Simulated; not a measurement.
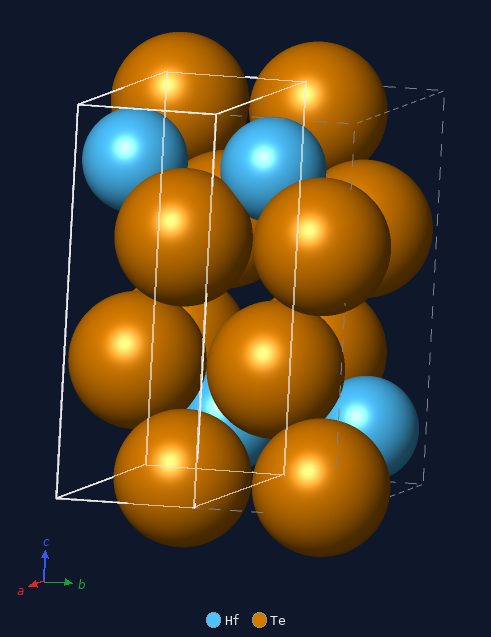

We look at a space-filling model of the crystal slightly off an axis. The drawing covers 1×2×1 cells, and the solid lines enclose one conventional unit cell. Cell: a = 5.947 Å, b = 3.985 Å, c = 10.419 Å, α = 90.00°, β = 97.83°, γ = 90.00°.

Characterise what is shown.

- Formula: HfTe$_{3}$.
- The symmetry is that of P2_1/m (No. 11), on a primitive monoclinic lattice.
- There are 8 atoms in the cell: 2 Hf, 6 Te.

Provenance: a structure listed in the Materials Project. Earlier steps of the study may have refined or changed the cell and positions. A calculation with the program used it as input.

Time and hardware: the PBE single point behind this (8 atoms in its input) took 2.6 s of wall time on 4 threads (processor not recorded). The program was a development build.
